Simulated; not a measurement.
**Te4Pt3: density, localisation and related maps**

Input

```
crystal:
  lattice:
    - [2.0031825195, 1.1565379669, 12.3302391223]
    - [-2.0031825195, 1.1565379669, 12.3302391223]
    - [0.0, -2.3130759338, 12.3302391223]
  atoms:
    - { symbol: Te, position: [0.4471341743, 0.4471341743, 0.4471341743] }
    - { symbol: Te, position: [0.5528658257, 0.5528658257, 0.5528658257] }
    - { symbol: Te, position: [0.2959439707, 0.2959439707, 0.2959439707] }
    - { symbol: Te, position: [0.7040560293, 0.7040560293, 0.7040560293] }
    - { symbol: Pt, position: [0.0, 0.0, 0.0] }
    - { symbol: Pt, position: [0.1467052352, 0.1467052352, 0.1467052352] }
    - { symbol: Pt, position: [0.8532947648, 0.8532947648, 0.8532947648] }
basis:
  ecutwfc: 500
kpoints:
  mp_grid: { grid: [12, 12, 12] }
  band_path:
    path:
      - [[0.0, 0.0, 0.0], [0.5, 0.5, 0.5], [0.8274681, 0.1725319, 0.5]]
      - [[0.5, -0.1725319, 0.1725319], [0.5, 0.0, 0.0], [0.0, 0.0, 0.0], [0.33626595, -0.33626595, 0.0]]
      - [[0.66373405, 0.0, 0.33626595], [0.5, 0.0, 0.5], [0.0, 0.0, 0.0]]
    npoints: 14
hamiltonian:
  xc: r2scan
scf:
  occupations: { method: gaussian, width: 0.1 }
  n_extra_bands: 17
output:
  forces: true
  stress: true
  eigenvalues: true
  populations: true
  dos: { projected: true, de: 0.02, nscf_kmesh: { grid: [18, 18, 18] } }
  bader: true
  write_density: true
  write_potential: true
  elf: true
  volumetric_format: npy
```

Launched as:

```sh
dft run input.yaml --threads 2 --pin off --max-ram 5120MiB --backend cpu --events-out ev --progress --plain --runs-dir out
```

Below, planes, directions and counts refer to the conventional cell (a = 4.01 Å, b = 4.01 Å, c = 36.99 Å, α = 90.00°, β = 90.00°, γ = 120.00°).

Space group R-3m.

Computed with an electronic-structure code, DFT r2SCAN, scalar-relativistic, plane waves, PAW.

The density is the valence pseudo-density of a PAW calculation; it isn't the true density close to the nuclei.

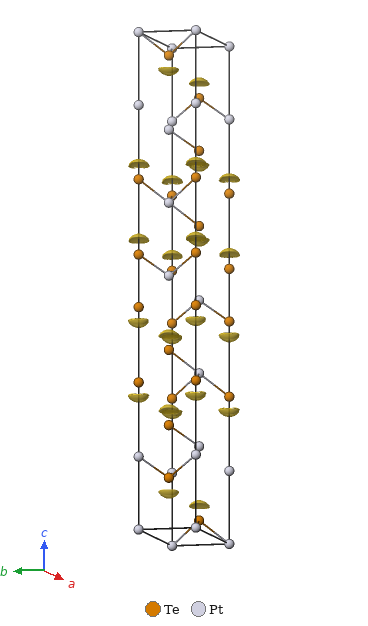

Figure 1. Isosurface of the electron localisation function at 0.7 (yellow), seen at an oblique angle. Only the valence region is drawn (cores and ρ < 0.01 e/Å³ removed). Sticks mark near contacts.

Where are the electrons localised?

Answer. The ELF exceeds this value in twelve lobes on Te, pointing away from the bonds (lone pairs), counted in one cell of 21 atoms. Regions shared between cells count once. Profiles from the grid: Te–Pt (2.61 Å): the ELF is about 0.50 at the midpoint. Te–Pt (2.70 Å): the ELF is about 0.55 at the midpoint.

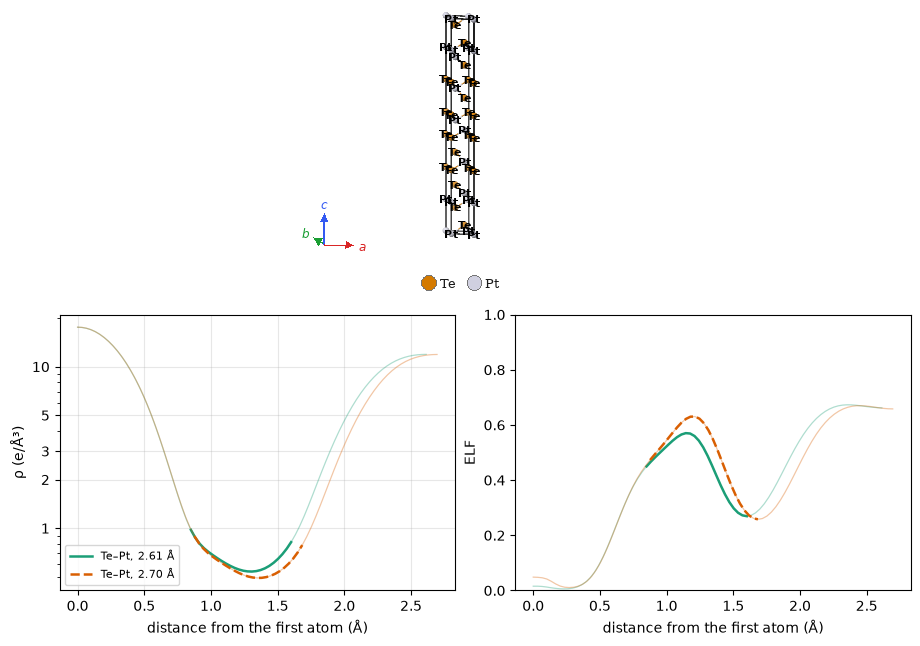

Figure 2. Valence pseudo-density and electron localisation function along straight lines between neighbouring atoms. Thin, pale parts lie inside the atomic spheres. The structure is drawn too.

Compare the contacts.

Answer. Te–Pt (2.61 Å): ρ at the midpoint is about 0.54 e/Å³; the ELF is about 0.50 at the midpoint.
Te–Pt (2.70 Å): ρ is about 0.49 e/Å³ halfway; the ELF is about 0.55 at the midpoint.

Which way does charge flow, and how much by Bader's partition?

Answer. Electrons move from Te towards Pt. Bader charges: Te +0.23 to +0.36 and Pt −0.44 to −0.37 e.

Does the calculation make it a metal, or give it a gap?

Answer. It has no gap at the Fermi level in this calculation; for some compounds with open d or f shells that is a failure of the functional, or of the magnetic order tried, and not a property.

Time and hardware: the r2SCAN single point behind this (7 atoms in its input) needed 6.8 min of wall time on 2 threads of Intel Xeon Platinum 8375C (Ice Lake). The host was shared, so the time is rough. The program was a development build.
